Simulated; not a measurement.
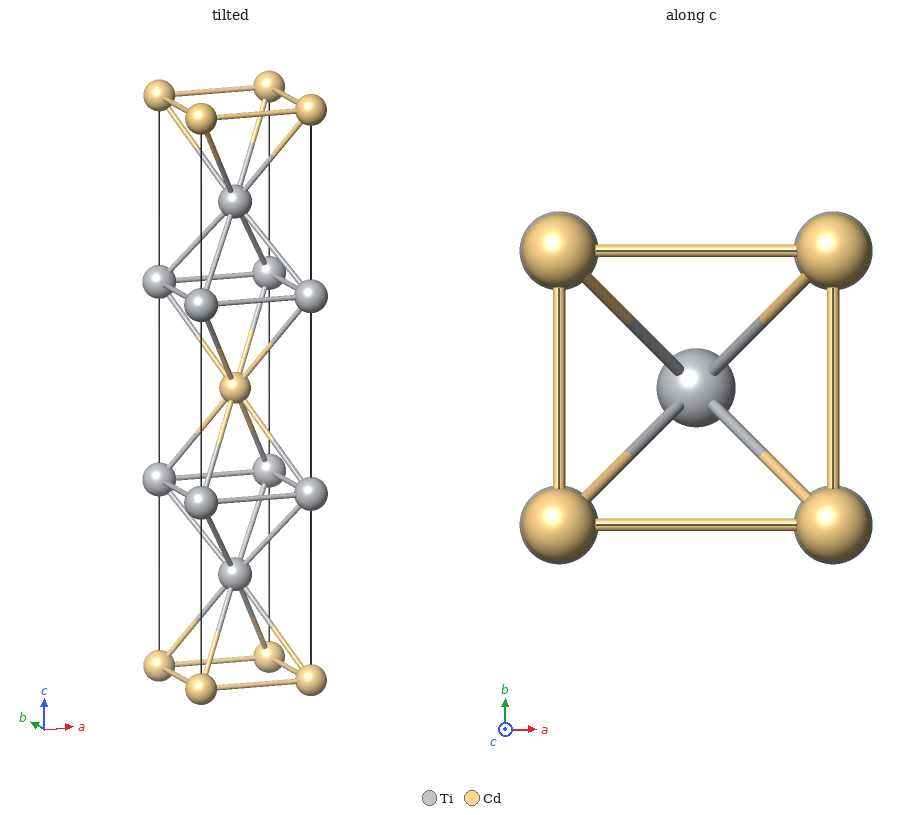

Crystal structure, ball-and-stick style, seen slightly off an axis and along the c axis. Atoms at the boundary of the conventional unit cell (the box) are drawn once for each face, edge or corner they touch.

The box has a = 2.88 Å, b = 2.88 Å, c = 14.32 Å, α = 90.00°, β = 90.00°, γ = 90.00°.

Count the atoms and give the formula.

Ti$_{2}$Cd. The cell holds 4 Ti, 2 Cd, counting shared atoms by their share.

Identify the Bravais lattice.

Body-centred tetragonal.

Does the bonding give isolated units, chains, sheets or a framework?

The bonds build a three-dimensional framework.

Its origin is a structure as deposited in the Crystallography Open Database. The cell was then strained or its atoms displaced on purpose. A calculation with the program used it as input.

At this level of theory the cell isn't at rest (stretched, at -14 GPa and force components up to 0.9 eV/Å), so its distances can differ from those at equilibrium, the more so the softer the solid.

Run time: the LDA single point behind this (3 atoms in its input) needed 48 s of wall time on one thread (processor not recorded). The program was a development build.
